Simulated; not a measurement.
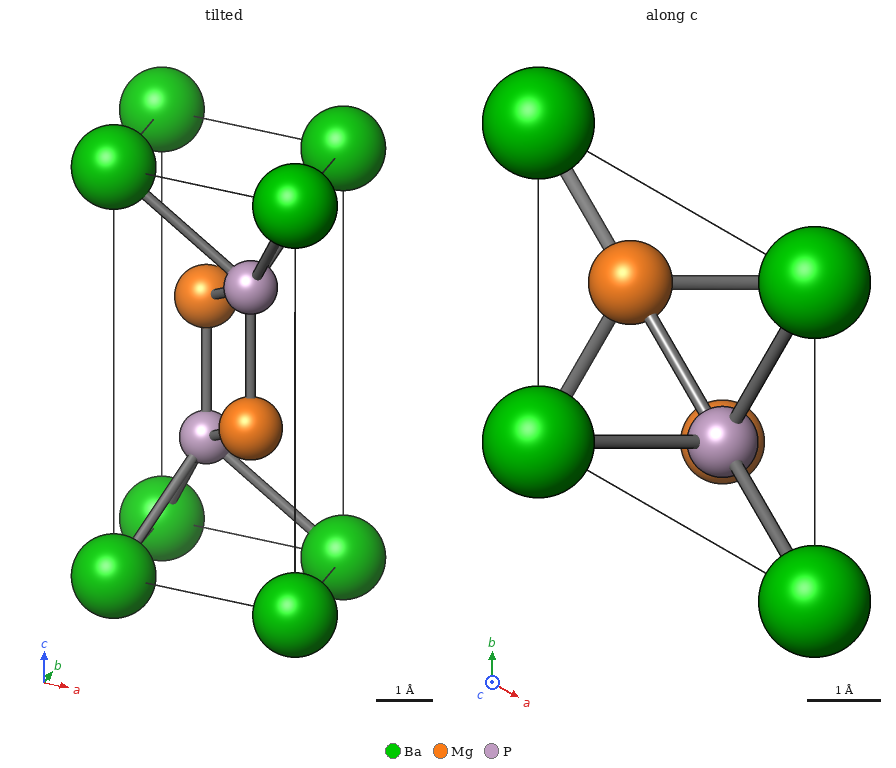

We look at a ball-and-stick model of the crystal slightly off an axis and along the c axis. The conventional unit cell is drawn as a box.

BaMg₂P₂, CaAl₂Si₂ type, space group P-3m1 (No. 164), a = 4.387 Å, b = 4.387 Å, c = 7.640 Å, α = 90.00°, β = 90.00°, γ = 120.00°. The structure was taken from a structure listed in the Materials Project. The cell was then strained or its atoms displaced on purpose. The program was used for an electronic-structure calculation on it.

This one geometry was computed with an electronic-structure code (DFT, plane waves, PAW) at three levels of theory: PBE, r2SCAN and HSE06. It was relaxed with r2SCAN and then strained.

Question: How does the band gap change with the level of theory?

Answer: PBE: a gap of 1.18 eV, indirect; r2SCAN: a gap of 1.49 eV, indirect; HSE06: a gap of 1.79 eV, indirect.

Question: Collect the results in a table.

Answer:
| level | cutoff (eV) | k-mesh of the run's cell | gap (eV) | pressure (GPa) |
| --- | --- | --- | --- | --- |
| PBE | 420 | 12×12×4 | 1.18 | -0.3 |
| r2SCAN | 500 | 12×12×4 | 1.49 | -0.7 |
| HSE06 | 420 | 6×6×2 | 1.79 | -1.0 |

Gaps are taken on the k-mesh, the band path or extra points of each run.

Wall times with 5 atoms in the input: PBE single point, 7.7 s; r2SCAN single point, 14 s; HSE06 single point, 1.8 min. They ran on 4 threads of Arm Neoverse V1. The times give a sense of scale, and aren't a controlled comparison. The hosts were shared, and the program was a development build.
